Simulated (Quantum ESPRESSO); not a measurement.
# Energy of CoH along an even scaling of the cell

System: CoH (2 atoms in the cell).
Method: Kohn-Sham DFT of a periodic cell, PBE, SSSP 1.3 efficiency PBE, spin-polarised (Quantum ESPRESSO 7.5).

The 7 runs differ only in the geometry, by an even scaling of the cell at fixed fractional positions. The structure derives from a Materials Project entry.

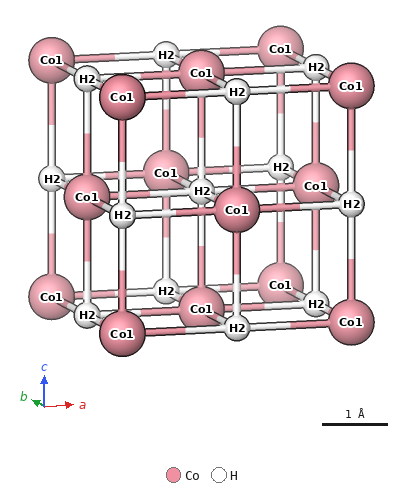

Figure 1. The structure of run 4 (ball-and-stick view of the cell 4 times as large as that of the calculation, set on its symmetry axes, seen slightly off an axis; atoms are numbered from 1 in the order of the input).

## Input of run 4
```
&CONTROL
  calculation = 'scf'
  prefix = 'pwscf'
  outdir = './tmp'
  pseudo_dir = './pseudo'
  tprnfor = .true.
  tstress = .true.
  disk_io = 'nowf'
/
&SYSTEM
  ibrav = 0
  nat = 2
  ntyp = 2
  ecutwfc = 60
  ecutrho = 480
  nbnd = 18
  occupations = 'smearing'
  smearing = 'fd'
  degauss = 0.00367493
  nspin = 2
  starting_magnetization(1) = 0.1176
  starting_magnetization(2) = 0
/
&ELECTRONS
  conv_thr = 4d-10
  electron_maxstep = 120
  mixing_beta = 0.3
/
ATOMIC_SPECIES
Co    58.9332 Co_pbe_v1.2.uspp.F.UPF
H      1.0080 H.pbe-rrkjus_psl.1.0.0.UPF
CELL_PARAMETERS angstrom
   0.0000000000    1.8429617100    1.8429617100
   1.8429617100    0.0000000000    1.8429617100
   1.8429617100    1.8429617100    0.0000000000
ATOMIC_POSITIONS crystal
Co     0.0000000000    0.0000000000    0.0000000000
H      0.5000000000    0.5000000000    0.5000000000
K_POINTS automatic
12 12 12 0 0 0
```

Command:
```bash
OMP_NUM_THREADS=1 pw.x -in pw.in > pw.out
```

Lattice vectors (Å) and fractional positions of run 4:
```
   0.000000    1.842962    1.842962
   1.842962    0.000000    1.842962
   1.842962    1.842962    0.000000
Co  0.000000  0.000000  0.000000
H   0.500000  0.500000  0.500000
```

Run 5 differs from it as follows:
```diff
-   0.0000000000    1.8429617100    1.8429617100
-   1.8429617100    0.0000000000    1.8429617100
-   1.8429617100    1.8429617100    0.0000000000
+   0.0000000000    1.8551671101    1.8551671101
+   1.8551671101    0.0000000000    1.8551671101
+   1.8551671101    1.8551671101    0.0000000000
```

## Results, with one run withheld

```tsv
run	volume per atom (Å³)	free energy per atom, from the lowest run given (meV)	pressure (GPa)
1	5.884	24.25	18.80
2	6.009	11.93	12.78
3	6.134	4.00	7.49
4	6.260	0.00	2.75
5	6.385	?	?
6	6.510	2.08	−5.17
7	6.635	7.35	−8.30
```

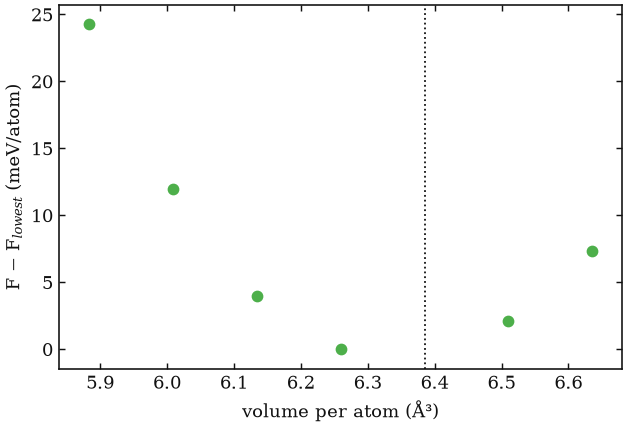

Figure 2. Free energy per atom of the runs given; the dotted line marks run 5.

Fit the runs given and predict run 5.

A cubic polynomial in V^(−2/3) (the Birch–Murnaghan form), fitted to the 6 runs given, misses them by at most 0.01 meV per atom. With x = V^(−2/3) − 0.29537 Å⁻², it reads F = 0.63368 + 763.31 x + 1.1092e+05 x² + 2.2383e+05 x³ (meV per atom). At run 5 it gives −0.49 meV per atom, and the run itself gives −0.50. The slope of the fit gives a pressure −dF/dV of −1.41 GPa there, and the run prints −1.48 GPa. The two needn't agree exactly: the fit is approximate, and the printed stress carries an error of its own. The fit has its minimum at 6.341 Å³ per atom, where V d²F/dV² gives 208 GPa: the bulk modulus at this level, since symmetry fixes the shape and the positions.

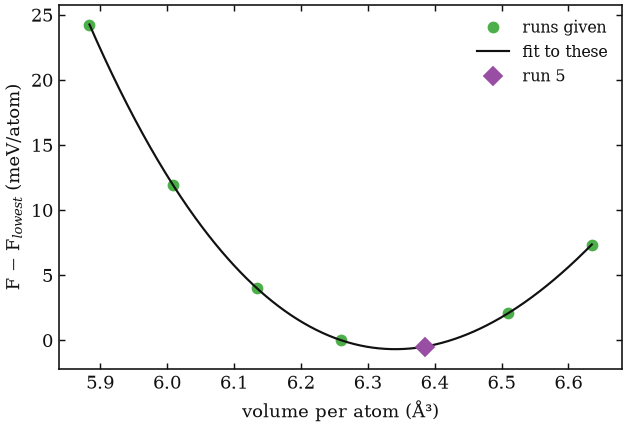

Figure 3. The fit and the withheld run.

## Some lines of the output (run 5)
```
[...]
     total energy              =    -299.64924820 Ry
     total energy              =    -299.65028725 Ry
     total energy              =    -299.65046718 Ry
     total energy              =    -299.65057129 Ry
     total energy              =    -299.65067082 Ry
     total energy              =    -299.65067616 Ry
     total energy              =    -299.65068022 Ry
     total energy              =    -299.65068049 Ry
     total energy              =    -299.65068069 Ry
     the Fermi energy is    17.2154 ev
!    total energy              =    -299.65068070 Ry
     The total energy is F=E-TS. E is the sum of the following terms:
     Computing stress (Cartesian axis) and pressure
          total   stress  (Ry/bohr**3)                   (kbar)     P=      -14.75
```

Time and hardware: 7 timed runs behind this (PBE single point; inputs of 2 atoms) took 27 to 31 s of wall time each (median 30 s), on one thread of Arm Neoverse V1. The hosts were shared with other jobs.
